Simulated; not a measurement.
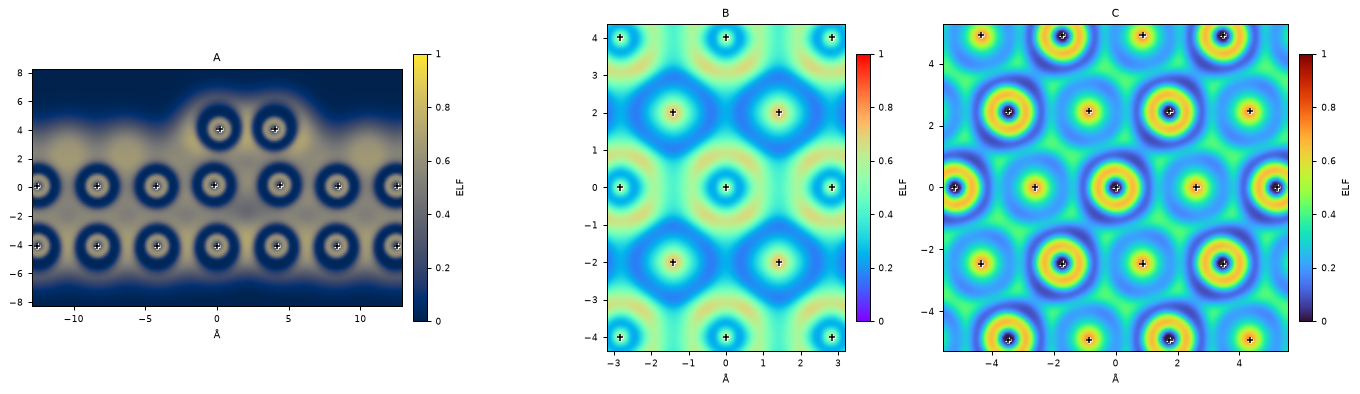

The ELF of 3 systems, each on a plane through atoms (crosses mark nuclei in the plane).

Theory: DFT PBE, scalar-relativistic, plane waves, PAW.

System 1: SiNi, the (110) plane of the conventional cell. Space group Pm-3m; computed without spin polarisation.

```xyz
2
Lattice="2.8360 0.0000 0.0000 0.0000 2.8360 0.0000 0.0000 0.0000 2.8360" Properties=species:S:1:pos:R:3 pbc="T T T"
Si    1.4180    1.4180    1.4180
Ni    0.0000    0.0000    0.0000
```

System 2: TiNi, the (001) plane of the calculation cell. Space group Pm-3m; computed without spin polarisation.

```cif
data_structure
_symmetry_space_group_name_H-M 'P 1'
_symmetry_Int_Tables_number 1
_cell_length_a 5.2155
_cell_length_b 5.2155
_cell_length_c 5.2155
_cell_angle_alpha 109.471
_cell_angle_beta 109.471
_cell_angle_gamma 109.471
_cell_volume 109.21
loop_
_atom_site_label
_atom_site_type_symbol
_atom_site_fract_x
_atom_site_fract_y
_atom_site_fract_z
_atom_site_occupancy
Ti1 Ti 0.50000 0.50000 0.50000 1
Ti2 Ti 0.00000 0.00000 0.50000 1
Ti3 Ti 0.00000 0.50000 0.00000 1
Ti4 Ti 0.50000 0.00000 0.00000 1
Ni1 Ni 0.00000 0.50000 0.50000 1
Ni2 Ni 0.50000 0.00000 0.50000 1
Ni3 Ni 0.50000 0.50000 0.00000 1
Ni4 Ni 0.00000 0.00000 0.00000 1
```

System 3: Na (slab), the (010) plane of the calculation cell, a cut from vacuum to vacuum. 

```
CELL_PARAMETERS angstrom
25.13895 0.00000 0.00000
0.00000 4.18983 0.00000
0.00000 0.00000 20.37965
ATOMIC_POSITIONS crystal
Na 0.00000 0.00000 0.07360
Na 0.08333 0.50000 0.17640
Na 0.16667 0.00000 0.07360
Na 0.25000 0.50000 0.17640
Na 0.33333 0.00000 0.07360
Na 0.41667 0.50000 0.17640
Na 0.50000 0.00000 0.07360
Na 0.58333 0.50000 0.17640
Na 0.66667 0.00000 0.07360
Na 0.75000 0.50000 0.17640
Na 0.83333 0.00000 0.07360
Na 0.91667 0.50000 0.17640
Na 0.99192 0.00000 0.28323
Na 0.08333 0.50000 0.36972
Na 0.17475 0.00000 0.28323
Na 0.26088 0.50000 0.39201
Na 0.33553 0.00000 0.27886
Na 0.41973 0.50000 0.38701
Na 0.50058 0.00000 0.27962
Na 0.58333 0.50000 0.38687
Na 0.66609 0.00000 0.27962
Na 0.74693 0.50000 0.38701
Na 0.83114 0.00000 0.27886
Na 0.90579 0.50000 0.39201
Na 0.00696 0.00000 0.47461
Na 0.15970 0.00000 0.47461
```

Question: Match each panel to its system.

Answer: Panel A is system 3, Na: the plane holds Na. Panel B is system 1, SiNi: the plane holds Si and Ni. Si–Ni (2.46 Å): the ELF peaks at about 0.65 in the valence shell of Si, 0.9 Å from its nucleus, and is about 0.45 at the midpoint. Panel C is system 2, TiNi: the plane holds Ti and Ni. Ti–Ni (2.61 Å): the ELF is about 0.25 at the midpoint; no localised pair shows between them.

Wall-clock times: PBE cell relaxation (2 runs, 2 to 8 atoms), 6.6 to 21 s each on one thread of Intel Xeon Platinum 8488C (Sapphire Rapids); PBE relaxation (26 atoms), 4 min on 4 threads of AMD EPYC 9R14 (Zen 4). Launch command of the longest: `dft run input.yaml --threads 4 --pin off --max-ram 9216MiB --backend cpu --events-out ev --progress --plain --runs-dir out`. The times give a sense of scale, and aren't a controlled comparison. The hosts were shared, so the times are rough. The program was a development build.
